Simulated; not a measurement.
**CaIr2: densities and their changes**

Space group Fd-3m. The cell comes from a database of computed structures, not from a measurement.

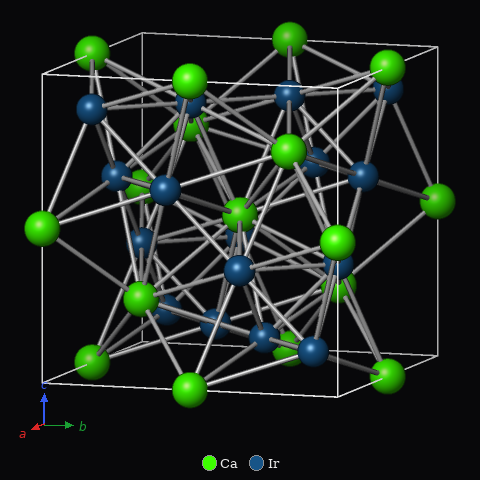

The conventional cell.

Input

```
crystal:
  lattice:
    - [0.0, 3.7711580356, 3.7711580356]
    - [3.7711580356, 0.0, 3.7711580356]
    - [3.7711580356, 3.7711580356, 0.0]
  atoms:
    - { symbol: Ca, position: [0.25, 0.25, 0.25] }
    - { symbol: Ca, position: [0.0, 0.0, 0.0] }
    - { symbol: Ir, position: [0.625, 0.625, 0.625] }
    - { symbol: Ir, position: [0.125, 0.625, 0.625] }
    - { symbol: Ir, position: [0.625, 0.125, 0.625] }
    - { symbol: Ir, position: [0.625, 0.625, 0.125] }
basis:
  ecutwfc: 500
  fft_grid_basis: typed
kpoints:
  mp_grid: { grid: [8, 8, 8] }
hamiltonian:
  xc: r2scan
  pseudopotentials: { kind: paw }
scf:
  occupations: { method: gaussian, width: 0.05 }
output:
  forces: true
  stress: true
  eigenvalues: true
  bader: true
  write_density: true
  volumetric_format: npy
  elf: true
```

Launched as:

```sh
dft run input.yaml --threads 2 --pin off --max-ram 4096MiB --backend cpu --events-out ev --progress --plain --runs-dir out
```

The picture shows the conventional cell (a = 7.54 Å, b = 7.54 Å, c = 7.54 Å, α = 90.00°, β = 90.00°, γ = 90.00°).

Computed with DFT r2SCAN, scalar-relativistic, plane waves, PAW.

Core electrons are frozen (PAW), so the maps are meaningful between the atoms, not at the nuclei.

## 1. Bonding charge

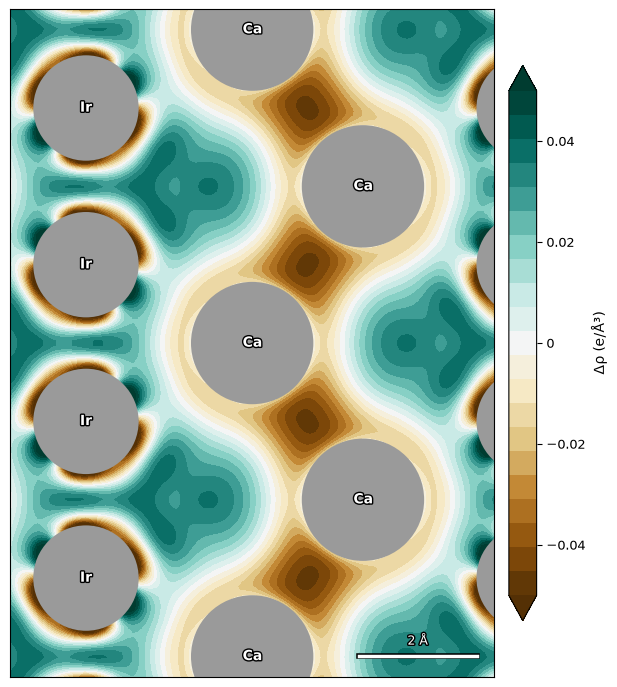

*Bonding charge density, ρ(crystal) − Σ ρ(neutral atoms): a map on the (110) plane of the conventional cell, with grey discs over the atomic cores. Cores are masked to 1.0 Å (Ca) and 0.9 Å (Ir).*

> What does the deformation density say about the bonding?

Ir–Ir (2.67 Å): Δρ is +0.04 e/Å³ at the midpoint. Ca–Ir (3.13 Å): Δρ is about zero at the midpoint. Ca–Ca (3.27 Å): Δρ is −0.05 e/Å³ at the midpoint. Over the whole cell, outside the masked cores, the largest gain lies at the edge of the masked core of Ir, and the largest loss lies there too, in other directions. The rearranged charge, half the integral of |Δρ|, is about 0.21 e an atom. Bader charges: Ca +1.38 and Ir −0.69 e. Among metals such charges hang on how the charge between the atoms is shared out.

## 2. States by energy

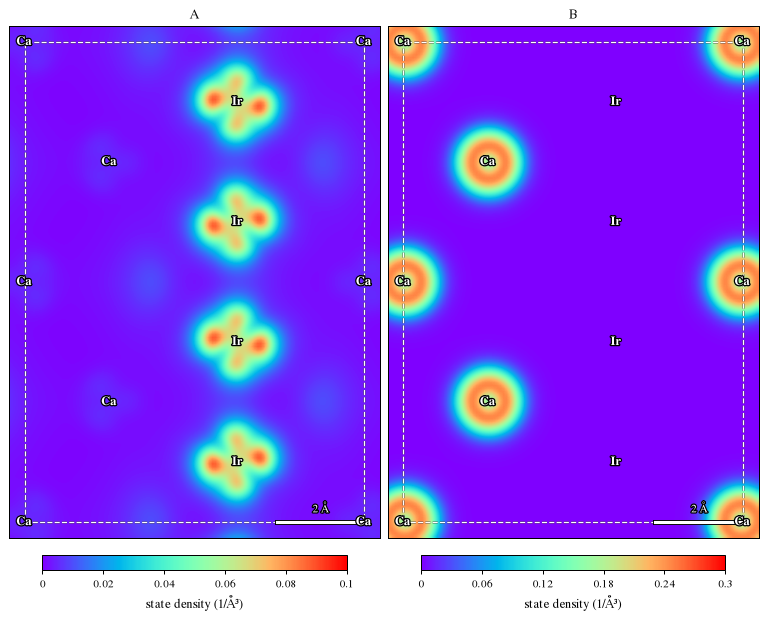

CaIr2: densities of the states in two energy windows, on the (110) plane of the conventional cell.

> Match the panels to the energy ranges (zero at the Fermi level): −21.98 to −21.58 eV and 0.0 to +1.2 eV.

Panel A: 0.0 to +1.2 eV, the empty states just over the Fermi level, mainly Ir 5d (90 %).
Panel B: −21.98 to −21.58 eV, a separate group of bands (semicore or deep states), mainly Ca 3p (over 95 %).
The characters are Löwdin shares on a minimal set of atomic orbitals.

## 3. Moving an atom

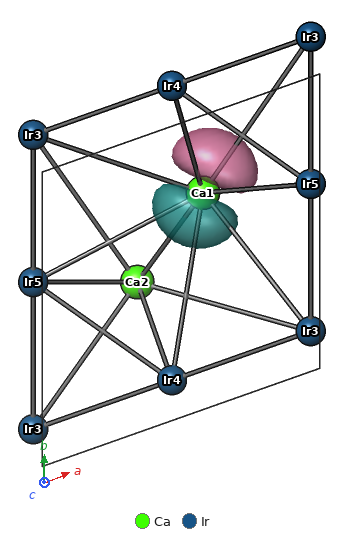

CaIr2: one atom of the 6-atom cell (and its periodic copies) was moved a little. Density after less density before, teal at +0.4 and pink at −0.4 e/Å³, seen along the c axis; cell a = 5.33 Å, b = 5.33 Å, c = 5.33 Å, α = 60.00°, β = 60.00°, γ = 60.00°. The lobes lie largely inside the PAW sphere, where the density is a smoothed one.

> Find the displaced atom and its direction.

Ca1 moved towards the teal lobe, down and to the left in the picture. In the run the shift was 0.15 Å roughly along [−1 −1 1] in the axes of the cell drawn.

> How much does the computed force on the atom change?

The force on it changes by 0.97 eV/Å along the move, against it: a stiffness of about 6.5 eV/Å² for this sublattice shift.

Run times: 43 s (base cell), 24 s (state densities) and 5 min (moved atom), on 2 threads of Arm Neoverse N1, on a shared host.
